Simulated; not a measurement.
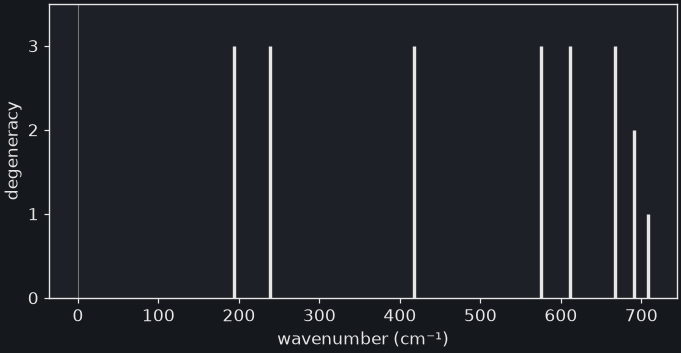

The plot gives the computed zone-centre optical phonon frequencies (the three acoustic modes are left out) for AlGa₃N₄, space group P-43m (No. 215).

Starting cell:
```xyz
8
Lattice="4.4270 0.0000 0.0000 0.0000 4.4270 0.0000 0.0000 0.0000 4.4270" Properties=species:S:1:pos:R:3 pbc="T T T"
Al    0.0000    0.0000    0.0000
Ga    2.2135    2.2135    0.0000
Ga    2.2135    0.0000    2.2135
Ga    0.0000    2.2135    2.2135
N     3.3416    3.3416    1.0854
N     3.3416    1.0854    3.3416
N     1.0854    3.3416    3.3416
N     1.0854    1.0854    1.0854
```

Method: harmonic phonon frequencies at the zone centre with atoms at rest in the given cell, without the long-range term of polar modes, the three translations left out, imaginary frequencies are negative; plane waves with PAW datasets, Γ-centred k mesh. Level: LDA, no spin polarisation.

```csv
setting,value
wave cutoff,420 eV
k mesh,6×6×6
occupations,fixed
pressure,0 GPa
phonon method,linear response
```

Question: Are there unstable modes?

Answer: No frequency is imaginary, so the structure is stable to these displacements (zone-boundary modes weren't tested here).

Question: What is the highest frequency?

Answer: The highest mode lies at 708.7 cm⁻¹ (without the field of polar modes).

Question: List the optical modes with their degeneracies.

Answer: 194.1 (×3), 238.3 (×3), 418.0 (×3), 575.2 (×3), 611.4 (×3), 666.9 (×3), 690.6 (×2), 708.7 cm⁻¹.

Caveats: response not fully shown to be converged on the k mesh.

A run of the LDA phonon calculation behind this took 4.8 min of wall time on 2 threads of Intel Xeon at 2.5 GHz (Skylake/Cascade Lake), with a peak memory of 1.8 GiB. Command: `dft run input.yaml --threads 2 --pin off --max-ram 7168MiB --backend cpu --events-out ev --progress --plain --runs-dir out`. The host was shared with other jobs. The program was a development build.
